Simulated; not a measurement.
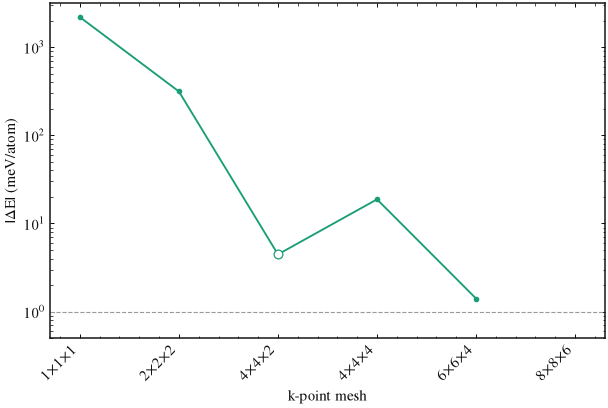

Convergence test: the k-point mesh is varied and all else is held.
System: Al3Cu2 (P1, 5 atoms in the cell).
Method: DFT r2SCAN, scalar-relativistic, plane waves, PAW; cutoff 500 eV, Gaussian smearing of 0.1 eV.
ΔE is the free energy less its value at the densest setting, 8×8×6.
Dashed lines or grey bands mark the tolerance: 1 meV/atom.
On logarithmic panels, open markers lie below the reference value and filled ones above.
The atoms sit off their equilibrium sites.

What is enough for the free energy to 1 meV/atom?

The free energy at the last setting but one, 6×6×4, is still more than 1 meV/atom from the densest setting's value, so the scan doesn't show it converged. It is off by 2200 meV/atom at 1×1×1, 4.5 meV/atom at 4×4×2 and 1.4 meV/atom at 6×6×4. The system is metallic at this level, and the Fermi surface makes the k-point sum converge slowly and unevenly.

Cost: 6 timed runs behind this (r2SCAN single point; inputs of 5 atoms) took 11 s to 2.5 min of wall time each (median 32 s), on one thread of Intel Xeon at 2.5 GHz (Skylake/Cascade Lake). The hosts were shared, so the times are rough. The program was a development build.
